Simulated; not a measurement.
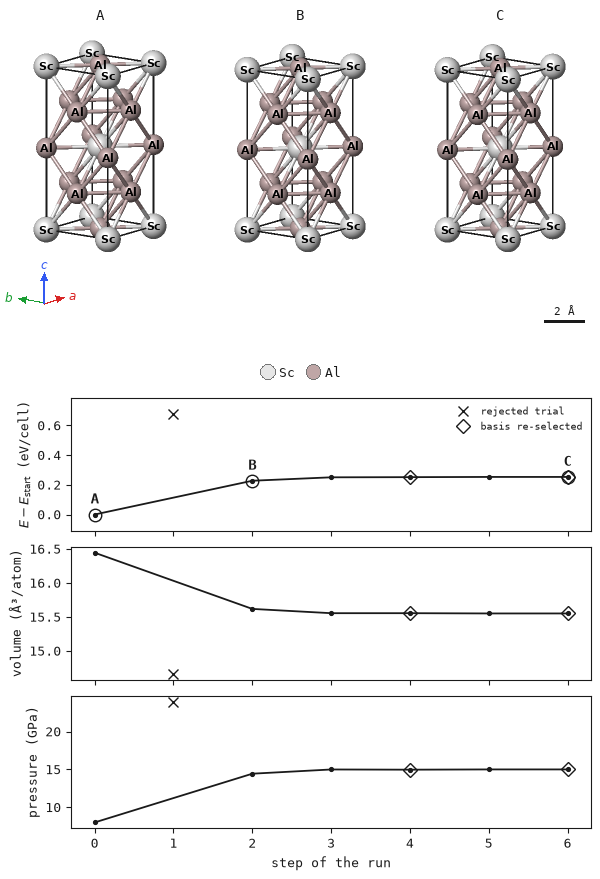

Frames of a relaxation of a crystal of ScAl₃ (set up in I4/mmm), marked on the history of the run. The picture is a ball-and-stick view of the conventional cell (2 times the calculation's cell), seen from a free direction. Lengths and directions refer to the drawn axes.

Case: relaxed at 15 GPa.

The calculation used DFT PBE, scalar-relativistic, plane waves, PAW.

Input file:
```yaml
crystal:
  lattice:
    - [-1.9608841349, 1.9608841349, 4.2768031125]
    - [1.9608841349, -1.9608841349, 4.2768031125]
    - [1.9608841349, 1.9608841349, -4.2768031125]
  atoms:
    - { symbol: Sc, position: [0.0, 0.0, 0.0] }
    - { symbol: Al, position: [0.75, 0.25, 0.5] }
    - { symbol: Al, position: [0.25, 0.75, 0.5] }
    - { symbol: Al, position: [0.5, 0.5, 0.0] }
basis:
  ecutwfc: 420
kpoints:
  mp_grid: { grid: [16, 16, 16] }
hamiltonian:
  xc: pbe
scf:
  occupations: { method: fermi_dirac, width: 0.15 }
output:
  forces: true
  stress: true
  eigenvalues: true
relax:
  adjacent_minimum: "off"
  f_tol: 0.001
  max_steps: 60
  cell: { stress_tol: 0.02, p_target: 15.0 }
```

Run as
```bash
dft run input.yaml --threads 1 --pin off --max-ram 3072MiB --backend cpu --events-out ev --progress --plain --runs-dir out
```

Question: What happens along the run?

Answer: No atom moves by more than 0.005 Å relative to the cell. Cell: a = b 3.922 → 3.853 Å (−1.8 %), c 8.554 → 8.380 Å (−2.0 %). Volume −5.4 %. Among the contacts that change: Sc1–Al2 2.901 → 2.846 Å, Al2–Al4 2.901 → 2.846 Å, Sc1–Al4 2.773 → 2.725 Å, Al2–Al3 2.773 → 2.725 Å. The space group stays I4/mmm (No. 139). The energy rises by 0.253 eV per cell of the calculation in 3 accepted moves (6 points after the start). With the target pressure of 15 GPa, the enthalpy E + pV changes by −81.4 meV per cell of the calculation. All forces vanish by symmetry, so only the cell relaxes. The pressure goes from 8.00 to 15.00 GPa. The line search rejected the trial step at point 1 of the run, counted from 0. At 2 points the geometry stayed and the basis and grid were re-selected for the new cell (energy shift of 1.1 meV per cell of the calculation at most each time). Energy changes below include the shifts from bases selected anew. From step 0 to 2: volume −5.0 %, energy +0.228 eV per cell of the calculation. From step 2 to 6: volume −0.4 %, energy +25.6 meV per cell of the calculation.

| step | E − E(0), meV/atom | pressure, GPa | volume, Å³/atom | note |
| --- | --- | --- | --- | --- |
| 0 | 0.00 | 8.00 | 16.445 |  |
| 1 | 169.56 | 23.95 | 14.668 | rejected |
| 2 | 56.90 | 14.44 | 15.618 |  |
| 3 | 62.65 | 14.99 | 15.555 |  |
| 4 | 62.93 | 14.97 | 15.555 | same geometry, new basis |
| 5 | 63.29 | 15.00 | 15.551 |  |
| 6 | 63.29 | 15.00 | 15.551 | same geometry, new basis |

Run time: the PBE cell relaxation behind this (4 atoms in its input) took 2.5 min (wall time) on one thread of Intel Xeon Platinum 8259CL (Skylake/Cascade Lake), with a peak memory of 0.68 GiB. The host was shared, and the program was a development build.
